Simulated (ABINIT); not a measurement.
## ZrTiN$_{2}$: geometry relaxation (part 1 of 3)

ZrTiN$_{2}$ (4 atoms in the cell), computed with Kohn-Sham DFT of a periodic cell, PBEsol, PseudoDojo NC SR PBEsol v0.4.1 standard, no spin polarisation (ABINIT 10.8.3).

The structure derives from a Materials Project entry.

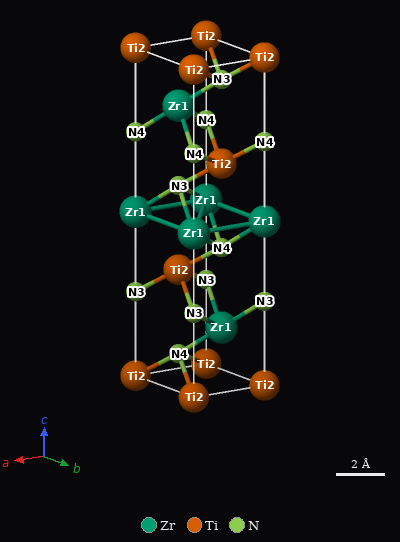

The starting structure (ball-and-stick view of the cell 3 times as large as that of the calculation, set on its symmetry axes, seen at an oblique angle; atoms are numbered from 1 in the order of the input). An atom can appear more than once, as a periodic image.

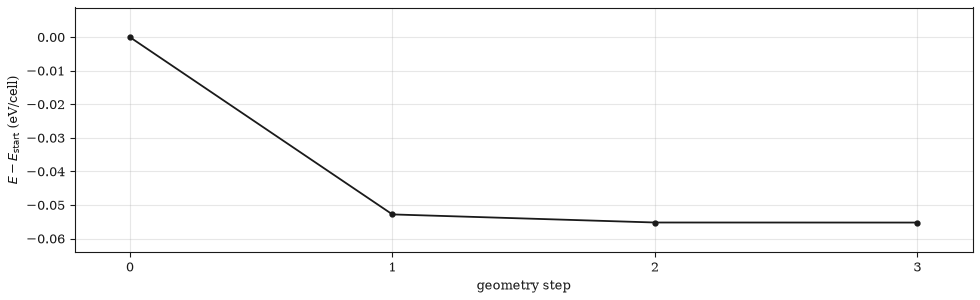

Progress of the relaxation, step by step (steps are counted from 0).

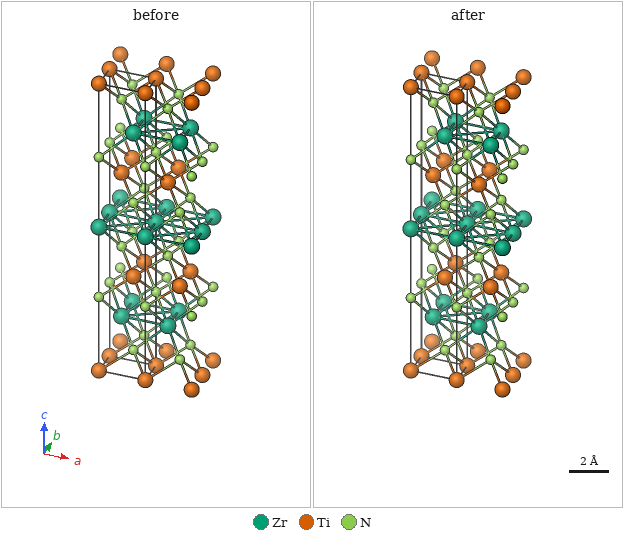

Before (left) and after (right) the relaxation, at one scale (ball-and-stick view of the cell 3 times as large as that of the calculation, set on its symmetry axes, repeated 2 × 2 × 1, seen slightly off an axis). The atoms keep their places relative to the cell (all moves are under 0.005 Å). The drawn cell changes as follows: a = b 3.148 → 3.106 Å (−1.3 %), c 15.354 → 15.165 Å (−1.2 %); the volume changes by −3.8 %. Among the contacts that change: Zr1–Zr1 3.148 → 3.106 Å, Zr1–N3 2.280 → 2.249 Å, Ti2–N3 2.168 → 2.141 Å. The space group stays R-3m (No. 166). Over 3 geometry steps the energy falls by 55.2 meV per cell of the calculation. Largest force component: 0.14 eV/Å at the start, 0.0096 eV/Å at the end. (Atoms are counted from 1 in the order of the input.)

The input that produced these results follows, with the program's output.

## The input
```
# Pseudopotentials
pp_dirpath "./"
pseudos "Zr.upf, Ti.upf, N.upf"

# Structure
acell 3*1.0
rprim
     2.9742628588     1.7171914621     9.6719051742
    -2.9742628588     1.7171914621     9.6719051742
     0.0000000000    -3.4343829244     9.6719051742
ntypat 3
znucl 40 22 7
natom 4
typat 1 2 3 3
xcart
     0.0000000000    -0.0000000001    14.5078577613
     0.0000000000     0.0000000000     0.0000000000
     0.0000000000     0.0000000000     7.4374822970
     0.0000000000    -0.0000000001    21.5782332255
chkprim 0
chksymtnons 0
tolsym 1.0e-6

# Plane-wave basis
ecut 42.0

# k points
kptopt 1
ngkpt 7 7 7
nshiftk 1
shiftk 0.0 0.0 0.0

# Exchange and correlation
ixc -116133

# Bands and occupations
nband 21
occopt 3
tsmear 0.05 eV

# SCF cycle
nstep 100
tolvrs 1.0e-10

# Output
iomode 3
prtwf 0
prtden 0
prteig 0
prtebands 0
enunit 2

# Relaxation
ionmov 2
ntime 60
tolmxf 0.0005
optcell 2
dilatmx 1.08
ecutsm 0.5
```

Launch command:
```bash
mpirun --bind-to none -np 4 abinit run.abi > log 2>&1
```

## Output
```
.Version 10.8.3 of ABINIT
 Symmetries : space group R-3 m (#166); Bravais hR (rhombohedral)
================================================================================
 Values of the parameters that define the memory need of the present run
     intxc =       0    ionmov =       2      iscf =       7    lmnmax =       6
     lnmax =       6     mgfft =      72  mpssoang =       3    mqgrid =    3001
     natom =       4  nloc_mem =       1    nspden =       1   nspinor =       1
    nsppol =       1      nsym =      12    n1xccc =    2501    ntypat =       3
    occopt =       3   xclevel =       2
       mpw =        4884          nfft =      373248          nkpt =          44
================================================================================
================================================================================

--------------------------------------------------------------------------------
------------- Echo of variables that govern the present computation ------------
--------------------------------------------------------------------------------
 -outvars: echo values of preprocessed input variables --------
            acell      1.0000000000E+00  1.0000000000E+00  1.0000000000E+00 Bohr
              amu      9.12240000E+01  4.78800000E+01  1.40067400E+01
          chkprim           0
      chksymtnons           0
          dilatmx      1.08000000E+00
             ecut      4.20000000E+01 Hartree
           ecutsm      5.00000000E-01 Hartree
           enunit           2
           ionmov           2
              ixc     -116133
         kptrlatt        7    0    0      0    7    0      0    0    7
          kptrlen      4.16396800E+01
            natom           4
            nband          21
            ngfft          72      72      72
             nkpt          44
            nstep         100
             nsym          12
            ntime          60
           ntypat           3
           occopt           3
          optcell           2
           prtden           0
        prtebands           0
           prteig           0
            prtwf           0
            rprim      2.9742628588E+00  1.7171914621E+00  9.6719051742E+00
                      -2.9742628588E+00  1.7171914621E+00  9.6719051742E+00
                       0.0000000000E+00 -3.4343829244E+00  9.6719051742E+00
          spgroup         166
           tolmxf      5.00000000E-04
           tolsym      1.00000000E-06
           tolvrs      1.00000000E-10
           tsmear      1.83746611E-03 Hartree
            typat      1  2  3  3
           xangst      3.0131270764E-17 -5.2917742048E-11  7.6772277011E+00
                      -6.6345283112E-33 -8.4071507885E-17 -1.6099821589E-15
                      -7.0081763762E-17 -2.7128511500E-11  3.9357461354E+00
                      -1.9051518870E-16 -7.8707132232E-11  1.1418709267E+01
            xcart      5.6939849569E-17 -1.0000003967E-10  1.4507857761E+01
                      -1.2537441483E-32 -1.5887212489E-16 -3.0424253480E-15
                      -1.3243533993E-16 -5.1265456938E-11  7.4374822970E+00
                      -3.6002152946E-16 -1.4873492407E-10  2.1578233226E+01
             xred      5.0000000000E-01  5.0000000000E-01  5.0000000000E-01
                      -1.2027416100E-16 -1.2027416100E-16 -7.4014868308E-17
                       2.5632600000E-01  2.5632600000E-01  2.5632600000E-01
                       7.4367400000E-01  7.4367400000E-01  7.4367400000E-01
            znucl       40.00000   22.00000    7.00000

================================================================================

 chkinp: Checking input parameters for consistency.

================================================================================
== DATASET  1 ==================================================================

--- !DatasetInfo
iteration_state: {dtset: 1, }
dimensions: {natom: 4, nkpt: 44, mband: 21, nsppol: 1, nspinor: 1, nspden: 1, mpw: 4884, }
cutoff_energies: {ecut:  42.0, pawecutdg:  -1.0, }
electrons: {nelect:   3.40000000E+01, charge:   0.00000000E+00, occopt:   3.00000000E+00, tsmear:   1.83746611E-03, }
meta: {optdriver: 0, ionmov: 2, optcell: 2, iscf: 7, paral_kgb: 0, }
...

 Real(R)+Recip(G) space primitive vectors, cartesian coordinates (Bohr,Bohr^-1):
 R(1)=  2.9742629  1.7171915  9.6719052  G(1)=  0.1681089  0.0970577  0.0344641
 R(2)= -2.9742629  1.7171915  9.6719052  G(2)= -0.1681089  0.0970577  0.0344641
 R(3)=  0.0000000 -3.4343829  9.6719052  G(3)=  0.0000000 -0.1941154  0.0344641
 Unit cell volume ucvol=  2.9638850E+02 bohr^3
 Angles (23,13,12)=  3.36905907E+01  3.36905907E+01  3.36905907E+01 degrees

 getcut: wavevector=  0.0000  0.0000  0.0000  ngfft=  72  72  72
         ecut(hartree)=     48.989   => boxcut(ratio)=   2.22650

 getcut : COMMENT -
  Note that boxcut > 2.2 ; recall that boxcut=Gcut(box)/Gcut(sphere) = 2
  is sufficient for exact treatment of convolution.
  Such a large boxcut is a waste : you could raise ecut
  e.g. ecut=   60.712990 Hartrees makes boxcut=2

--- Pseudopotential description ------------------------------------------------
- pspini: atom type   1  psp file is ./Zr.upf
12 -116133 2 -1 1604                          pspcod,pspxc,lmax,lloc,mmax
     nproj     2     2     2

- pspini: atom type   2  psp file is ./Ti.upf
12 -116133 2 -1 1586                          pspcod,pspxc,lmax,lloc,mmax
     nproj     2     2     2

- pspini: atom type   3  psp file is ./N.upf
12 -116133 1 -1 1058                          pspcod,pspxc,lmax,lloc,mmax
     nproj     2     2     0

   1.50235382E+03                                ecore*ucvol(ha*bohr**3)
--------------------------------------------------------------------------------

================================================================================

=== [ionmov= 2] Broyden-Fletcher-Goldfarb-Shanno method (forces)
================================================================================

--- Iteration: ( 1/60) Internal Cycle: (1/1)
--------------------------------------------------------------------------------

---SELF-CONSISTENT-FIELD CONVERGENCE--------------------------------------------

--- !BeginCycle
iteration_state: {dtset: 1, itime: 1, icycle: 1, }
solver: {iscf: 7, nstep: 100, nline: 4, wfoptalg: 0, }
tolerances: {tolvrs: 1.00E-10, }
...

     iter   Etot(hartree)      deltaE(h)  residm     vres2
 ETOT  1  -130.26996299852    -1.303E+02 1.096E-01 1.182E+04
 ETOT  2  -123.39577845440     6.874E+00 1.084E-01 2.489E+05
 ETOT  3  -130.66518581916    -7.269E+00 3.197E-02 9.160E+03
 ETOT  4  -130.82228927877    -1.571E-01 2.008E-02 6.460E+02
 ETOT  5  -130.82579132596    -3.502E-03 4.534E-03 5.689E+02
 ETOT  6  -130.84473464948    -1.894E-02 2.463E-03 8.511E+00
 ETOT  7  -130.84480766157    -7.301E-05 3.487E-03 1.024E+01
 ETOT  8  -130.84497630426    -1.686E-04 1.626E-03 4.029E-01
 ETOT  9  -130.84498646208    -1.016E-05 3.699E-03 2.915E-03
 ETOT 10  -130.84498700428    -5.422E-07 1.700E-03 9.565E-04
 ETOT 11  -130.84498716012    -1.558E-07 3.202E-03 1.532E-04
 ETOT 12  -130.84498720958    -4.946E-08 1.087E-03 1.407E-04
 ETOT 13  -130.84498722775    -1.816E-08 1.807E-03 1.407E-06
 ETOT 14  -130.84498723268    -4.932E-09 5.007E-04 2.905E-06
 ETOT 15  -130.84498723438    -1.705E-09 7.845E-04 4.038E-07
 ETOT 16  -130.84498723496    -5.766E-10 3.556E-04 1.793E-07
 ETOT 17  -130.84498723515    -1.935E-10 4.512E-04 6.023E-08
 ETOT 18  -130.84498723522    -6.906E-11 2.819E-04 7.022E-08
 ETOT 19  -130.84498723525    -2.615E-11 3.444E-04 2.512E-08
 ETOT 20  -130.84498723525    -3.382E-12 2.123E-04 5.300E-09
 ETOT 21  -130.84498723526    -7.702E-12 2.511E-04 4.889E-09
 ETOT 22  -130.84498723526    -1.847E-12 1.634E-04 5.129E-09
 ETOT 23  -130.84498723526    -1.137E-13 1.878E-04 2.537E-09
 ETOT 24  -130.84498723526     1.478E-12 1.386E-04 2.899E-09
 ETOT 25  -130.84498723526    -1.563E-12 1.576E-04 1.461E-09
 ETOT 26  -130.84498723526    -1.137E-13 1.152E-04 1.152E-10
 ETOT 27  -130.84498723526     1.535E-12 1.296E-04 3.644E-11

 At SCF step   27       vres2   =  3.64E-11 < tolvrs=  1.00E-10 =>converged.

 Cartesian components of stress tensor (hartree/bohr^3)
  sigma(1 1)=  3.46481757E-04  sigma(3 2)=  1.20264040E-13
  sigma(2 2)=  3.46481757E-04  sigma(3 1)=  0.00000000E+00
  sigma(3 3)=  3.36183370E-04  sigma(2 1)=  0.00000000E+00

--- !ResultsGS
iteration_state: {dtset: 1, itime: 1, icycle: 1, }
comment   : Summary of ground state results
lattice_vectors:
- [  2.9742629,   1.7171915,   9.6719052, ]
- [ -2.9742629,   1.7171915,   9.6719052, ]
- [  0.0000000,  -3.4343829,   9.6719052, ]
lattice_lengths: [  10.26356,   10.26356,   10.26356, ]
lattice_angles: [ 33.691,  33.691,  33.691, ] # degrees, (23, 13, 12)
lattice_volume:   2.9638850E+02
convergence: {deltae:  1.535E-12, res2:  3.644E-11, residm:  1.296E-04, diffor: null, }
etotal    :  -1.30844987E+02
entropy   :   0.00000000E+00
fermie    :   4.76128216E-01
cartesian_stress_tensor: # hartree/bohr^3
- [  3.46481757E-04,   0.00000000E+00,   0.00000000E+00, ]
- [  0.00000000E+00,   3.46481757E-04,   1.20264040E-13, ]
- [  0.00000000E+00,   1.20264040E-13,   3.36183370E-04, ]
pressure_GPa:  -1.0093E+01
xred      :
- [  5.0000E-01,   5.0000E-01,   5.0000E-01, Zr]
- [ -1.2027E-16,  -1.2027E-16,  -7.4015E-17, Ti]
- [  2.5633E-01,   2.5633E-01,   2.5633E-01,  N]
- [  7.4367E-01,   7.4367E-01,   7.4367E-01,  N]
cartesian_forces: # hartree/bohr
- [ -0.00000000E+00,  -0.00000000E+00,  -0.00000000E+00, ]
- [ -0.00000000E+00,  -0.00000000E+00,  -0.00000000E+00, ]
- [ -7.58265903E-19,  -8.49750870E-20,  -2.78751939E-03, ]
- [  7.58265903E-19,   8.49750870E-20,   2.78751939E-03, ]
force_length_stats: {min:   0.00000000E+00, max:   2.78751939E-03, mean:   1.39375970E-03, }
...

 Integrated electronic density in atomic spheres:
 ------------------------------------------------
 Atom  Sphere_radius  Integrated_density
    1        2.00000          8.41647161
    2        2.00000          9.49552735
    3        2.00000          5.16740405
    4        2.00000          5.16740405
```

Timing: the PBEsol cell relaxation behind this (4 atoms in its input) took 11 min (wall time) on 4 MPI ranks of Arm Neoverse V2. The host was shared, so the time is rough.
